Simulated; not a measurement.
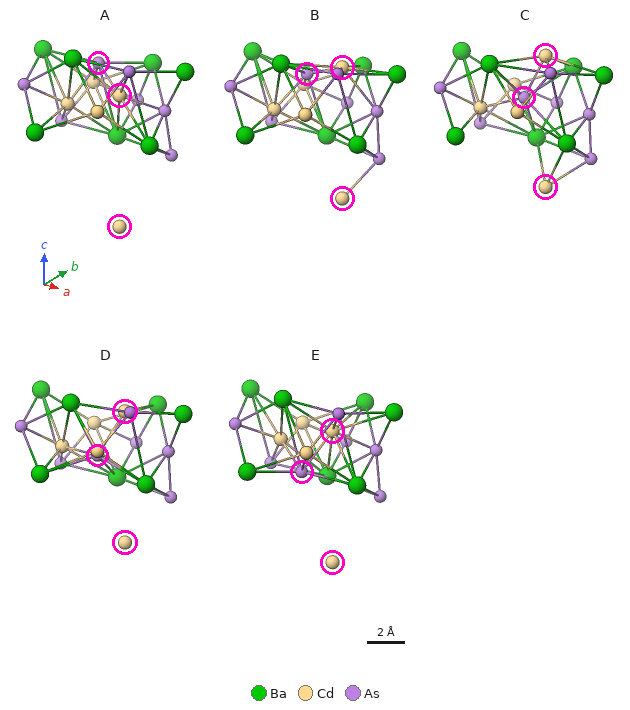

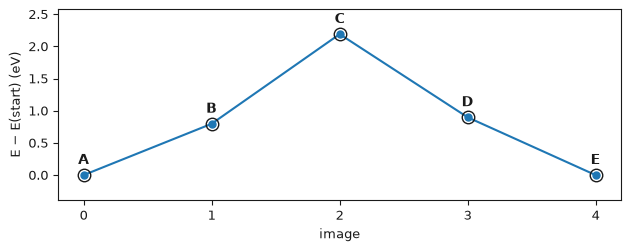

A nudged-elastic-band calculation for a defect cell of composition Ba6Cd4As7 with an As vacancy (17 atoms in the cell). Images are numbered from 0 (start) to 4 (end). Frames A to E are images 0, 1, 2, 3, 4. Style: ball-and-stick. Shown: the atoms within 5.2 Å of the middle of the path, slightly off an axis. The atoms that move most are ringed. Bonds to atoms that aren't drawn are left out.

Level of theory: DFT, PAW plane waves, PBE.

Input file:
```yaml
crystal:
  lattice:
    - [2.7e-07, 9.20755, 1.1e-07]
    - [8.53740793, -2.30188775, -3.0e-08]
    - [2.770628, 0.0, -6.751451]
  atoms:
    - { symbol: Ba, position: [0.06915758, 0.2861022, 0.4208869] }
    - { symbol: Ba, position: [0.43081132, 0.71746908, 0.57639219] }
    - { symbol: Ba, position: [-0.00127537, -0.00311793, 0.00562623] }
    - { symbol: Cd, position: [0.16372467, 0.66145615, 0.96850709] }
    - { symbol: Cd, position: [0.33727626, 0.33895507, 0.02750412] }
    - { symbol: As, position: [0.10250606, 0.41474525, 0.8091564] }
    - { symbol: As, position: [0.39463776, 0.58299117, 0.18978641] }
    - { symbol: As, position: [0.24906371, 0.99030056, 0.66737823] }
    - { symbol: As, position: [0.25381847, 0.012285, 0.32658661] }
    - { symbol: Ba, position: [0.57204863, 0.2820298, 0.42004994] }
    - { symbol: Ba, position: [0.92622462, 0.71629384, 0.57706635] }
    - { symbol: Ba, position: [0.49882192, -0.00111644, 0.00155821] }
    - { symbol: Cd, position: [0.6622295, 0.66206121, 0.97337717] }
    - { symbol: Cd, position: [0.83889817, 0.34120326, 0.02916628] }
    - { symbol: As, position: [0.89569301, 0.58083711, 0.18938602] }
    - { symbol: As, position: [0.74761114, 0.98537523, 0.67511768] }
    - { symbol: As, position: [0.75681012, 0.01145208, 0.3241311] }
kpoints:
  mp_grid: { grid: [2, 2, 2] }
magnetization:
  spin_polarized: false
scf:
  occupations: { method: fermi_dirac, width: 0.05 }
hamiltonian:
  pseudopotentials: { kind: paw }
  xc: pbe
basis:
  ecutwfc: 420
neb:
  images: 3
  relax_end_points: true
  climbing: true
  f_tol: 0.1
  max_iterations: 40
  order_check: false
  final_atoms:
    - { symbol: Ba, position: [0.06915758, 0.2861022, 0.4208869] }
    - { symbol: Ba, position: [0.43081132, 0.71746908, 0.57639219] }
    - { symbol: Ba, position: [-0.00127537, -0.00311793, 0.00562623] }
    - { symbol: Cd, position: [0.16372467, 0.66145615, 0.96850709] }
    - { symbol: Cd, position: [0.33727626, 0.33895507, 0.02750412] }
    - { symbol: As, position: [0.10250606, 0.41474525, 0.8091564] }
    - { symbol: As, position: [0.60311221, 0.40554631, -0.19003012] }
    - { symbol: As, position: [0.24906371, 0.99030056, 0.66737823] }
    - { symbol: As, position: [0.25381847, 0.012285, 0.32658661] }
    - { symbol: Ba, position: [0.57204863, 0.2820298, 0.42004994] }
    - { symbol: Ba, position: [0.92622462, 0.71629384, 0.57706635] }
    - { symbol: Ba, position: [0.49882192, -0.00111644, 0.00155821] }
    - { symbol: Cd, position: [0.6622295, 0.66206121, 0.97337717] }
    - { symbol: Cd, position: [0.83889817, 0.34120326, 0.02916628] }
    - { symbol: As, position: [0.89569301, 0.58083711, 0.18938602] }
    - { symbol: As, position: [0.74761114, 0.98537523, 0.67511768] }
    - { symbol: As, position: [0.75681012, 0.01145208, 0.3241311] }
```

Launched with:
```bash
dft run input.yaml --threads 4 --pin off --max-ram 8192MiB --backend cpu --events-out ev --progress --plain --runs-dir out
```

Q: Describe the mechanism and the energy profile.

A: The two ends have nearly the same energy, and the highest point, image 2, lies 2.19 eV above the start. An As atom travels furthest, 4.37 Å from end to end, along [1 −1 −2], on a path that bends up to 0.51 Å away from the straight line. At the highest image its nearest neighbour (Cd) is 2.59 Å away, against 2.78 Å at the start, and the surrounding atoms stand up to 2.10 Å off the mean of their end positions. The band converged in 20 iterations. The largest component of the band force went from 45 to 0.097 eV/Å. The climbing image converged on the top of the path. Its curvatures weren't checked. The force threshold of 0.1 eV/Å is loose, so the barrier is approximate.

Limits of the set-up: the k-point mesh may be coarse for a cell with partly filled bands; the periodic images lie only 7.3 Å apart, so the values are limited by the cell's size.

The run behind this (17 atoms in its input) took 18 min on 4 threads of Arm Neoverse V1, with a peak memory of 3.2 GiB. The host was shared with other jobs. The program was a development build.
